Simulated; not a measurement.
The compound is WSe₂ (space group P-6m2, No. 187), taken as coordinates from a relaxation with DFT PBE+D3(BJ), scalar-relativistic, plane waves, PAW.

```cif
data_structure
_symmetry_space_group_name_H-M 'P-6m2'
_symmetry_Int_Tables_number 187
_cell_length_a 3.2777
_cell_length_b 3.2777
_cell_length_c 7.0608
_cell_angle_alpha 90.000
_cell_angle_beta 90.000
_cell_angle_gamma 120.000
_cell_volume 65.70
loop_
_atom_site_label
_atom_site_type_symbol
_atom_site_symmetry_multiplicity
_atom_site_Wyckoff_symbol
_atom_site_fract_x
_atom_site_fract_y
_atom_site_fract_z
_atom_site_occupancy
W1 W 1 a 0.00000 0.00000 0.00000 1
Se1 Se 2 h 0.33333 0.66667 0.23882 1
```

Describe the stacking along c, naming the columns A, B, C as they first turn up.

W(A) – Se(B) – Se(B) (three layers in 7.06 Å).

Se layers alone: BB, a sequence in which some neighbouring layers lie directly above each other.

W: one trigonal-prismatic site in each hexagonal cell. One of the two gaps between Se layers is empty, 3.69 Å wide.

Polytype symbol 1H, the symbol of a layered MX2 polytype (number of slabs in the repeat and lattice).

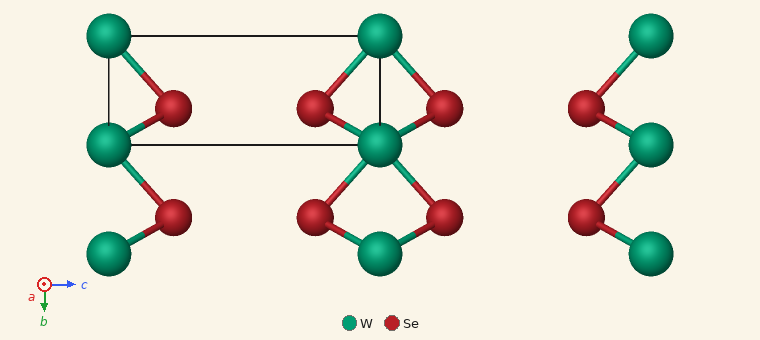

The picture looks along a close-packed row of the hexagonal mesh; c points to the right. Every atom sits on one of the three columns of the mesh; call them A, B, C in the order in which they first turn up. The sequence starts with the first layer at or above the cell's origin.

Time and hardware: a run of the PBE+D3(BJ) cell relaxation behind this (3 atoms in its input) needed 4.8 min of wall time on 2 threads of Intel Xeon Platinum 8259CL (Skylake/Cascade Lake), with a peak memory of 0.56 GiB. Command: `dft run input.yaml --threads 2 --pin off --max-ram 5120MiB --backend cpu --events-out ev --progress --plain --runs-dir out`. The host was shared, and the program was a development build.
